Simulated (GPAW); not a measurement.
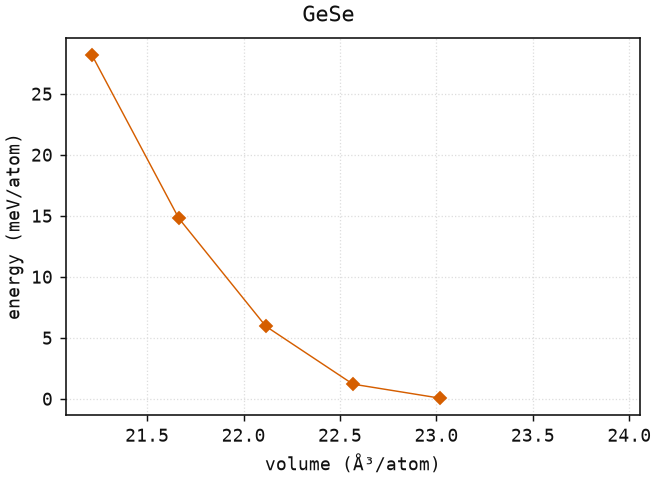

The plot gives the computed energy against volume for GeSe, space group Pnma (No. 62).

Cell as given: a = 10.790 Å, b = 3.820 Å, c = 4.380 Å, α = 90.00°, β = 90.00°, γ = 90.00°; 8 atoms.

How it was computed, with GPAW 26.7.0: PAW DFT in plane waves, on a grid or in atomic orbitals, no spin polarisation; energies at scaled volumes of the given cell, shape and fractions fixed, counted from the fit's minimum, third-order Birch-Murnaghan fit. Level: vdW-DF-cx.

- k mesh: 2×4×4
- occupations: Fermi–Dirac
- smearing width: 0.05 eV
- potentials: GPAW PAW data sets (gpaw data 1.2.1)
- wave cutoff: 600 eV
- program settings: basis pw

The points at volume 23.47 Å³/atom and 23.92 Å³/atom are left out of the plot. What values does the calculation give there?

```tsv
volume (Å³/atom)	energy (meV/atom)
23.47	2.20
23.92	7.37
```

Caveats: coarse k mesh; shape and atomic fractions are frozen while scaling, which makes layered, chain and framework solids too stiff.

The vdW-DF-cx equation of state behind this (8 atoms in its input) took 7.4 min on one thread of Intel Xeon Platinum 8488C (Sapphire Rapids). The host was shared with other jobs, which can slow a run.
